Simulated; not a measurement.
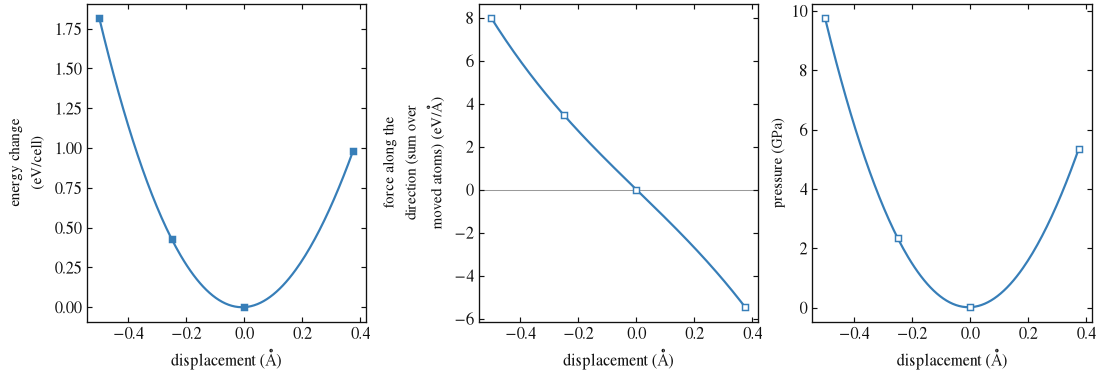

Plotted: energy change, force along the direction (sum over moved atoms) and pressure against displacement for TiGe₂, space group Fddd (No. 70).

Structure:
```yaml
crystal:
  lattice:
    - [0.00000, 4.36626, 4.26296]
    - [2.49620, 0.00000, 4.26296]
    - [2.49620, 4.36626, 0.00000]
  atoms:
    - { symbol: Ti, position: [0.00000, 0.00000, 0.00000] }
    - { symbol: Ti, position: [0.25000, 0.25000, 0.25000] }
    - { symbol: Ge, position: [0.66833, 0.66833, 0.33167] }
    - { symbol: Ge, position: [0.33167, 0.33167, 0.66833] }
    - { symbol: Ge, position: [0.58167, 0.58167, 0.91833] }
    - { symbol: Ge, position: [0.91833, 0.91833, 0.58167] }
```

Calculation: all atoms of one element of a crystal moved along a line, all else fixed, by plane-wave density functional theory with PAW datasets, free energies less that of the undisturbed cell, pressure positive in compression; scalar-relativistic. Level: PBEsol, no spin polarisation.

wave cutoff 420 eV; k mesh 12×12×12; occupations Gaussian; smearing width 0.15 eV; k shift (0, 0, 0) (mesh steps); start relaxed; moved element Ti; direction (0.8669, 0, 0.4984) (Cartesian unit vector).

Does the undistorted structure sit at the bottom of the curve?

Yes: the energy rises on both sides of the starting structure, which is therefore a minimum along this path.

How does the force along the direction (sum over moved atoms) vary with displacement?

It falls from 8.0 eV/Å at displacement −0.500 Å to −5.5 eV/Å at 0.375 Å, and changes sign near 0.00 Å.

Time and hardware: 4 of the runs behind this (PBEsol single point; inputs of 6 atoms) took 80 s to 3.9 min of wall time each, on one thread of Arm Neoverse V1. Launch command: `dft run input.yaml --threads 1 --pin off --max-ram 2560MiB --backend cpu --events-out ev --progress --plain --runs-dir out`. The hosts were shared, so the times are rough. The program was a development build.
